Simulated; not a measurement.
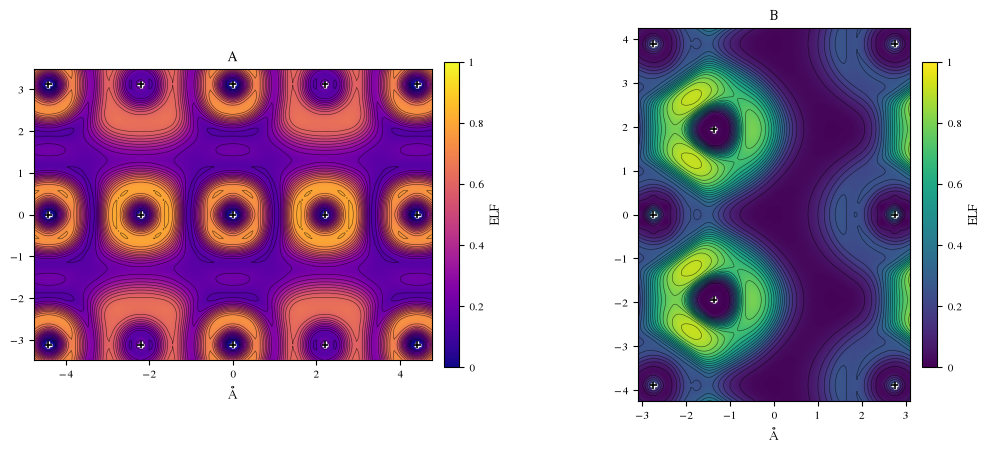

The ELF of 2 systems, each on a plane through atoms (crosses mark nuclei in the plane).

Computed with an electronic-structure code, DFT PBE, scalar-relativistic, plane waves, PAW.

System 1: GaP, the (101) plane of the conventional cell. Space group F-43m.

```cif
data_structure
_symmetry_space_group_name_H-M 'P 1'
_symmetry_Int_Tables_number 1
_cell_length_a 5.5051
_cell_length_b 5.5051
_cell_length_c 5.5051
_cell_angle_alpha 90.000
_cell_angle_beta 90.000
_cell_angle_gamma 90.000
_cell_volume 166.84
loop_
_atom_site_label
_atom_site_type_symbol
_atom_site_fract_x
_atom_site_fract_y
_atom_site_fract_z
_atom_site_occupancy
Ga1 Ga 0.50000 0.00000 0.50000 1
Ga2 Ga 0.50000 0.50000 0.00000 1
Ga3 Ga 0.00000 0.50000 0.50000 1
Ga4 Ga 0.00000 0.00000 0.00000 1
P1 P 0.25000 0.25000 0.75000 1
P2 P 0.25000 0.75000 0.25000 1
P3 P 0.75000 0.75000 0.75000 1
P4 P 0.75000 0.25000 0.25000 1
```

System 2: Ta4AsN3 (distorted or defective cell), the (011) plane of the calculation cell. 

```yaml
crystal:
  lattice:
    - [0.00000, -4.41727, 0.00000]
    - [0.00000, 0.00000, -4.41727]
    - [4.41727, 0.00000, 0.00000]
  atoms:
    - { symbol: Ta, position: [0.00000, 0.00000, 0.50000] }
    - { symbol: Ta, position: [0.50000, 0.00000, 0.00000] }
    - { symbol: Ta, position: [0.00000, 0.50000, 0.00000] }
    - { symbol: Ta, position: [0.50000, 0.50000, 0.50000] }
    - { symbol: As, position: [0.00000, 0.00000, 0.00000] }
    - { symbol: N, position: [0.50000, 0.00000, 0.50000] }
    - { symbol: N, position: [0.00000, 0.50000, 0.50000] }
    - { symbol: N, position: [0.50000, 0.50000, 0.00000] }
```

Question: Match each panel to its system.

Answer: Panel A is system 2, Ta4AsN3: the plane holds Ta, As and N. Ta–As (2.21 Å): the ELF is about 0.30 at the midpoint (no shared electron pair shows on this line). Panel B is system 1, GaP: the plane holds Ga and P. Ga–P (2.38 Å): the ELF peaks at about 0.90 in the valence shell of P, 0.9 Å from its nucleus, and is about 0.75 at the midpoint.

Wall-clock times: PBE relaxation (8 atoms), 1.3 s on 4 threads; PBE single point (4 atoms), 4.5 s on one thread. They ran on virtual AMD Turin (Zen 5). Launch command of the longer: `dft run input.yaml --threads 1 --pin off --max-ram 2560MiB --backend cpu --events-out ev --progress --plain --runs-dir out`. The times give a sense of scale, and aren't a controlled comparison. The hosts were shared, so the times are rough. The program was a development build.
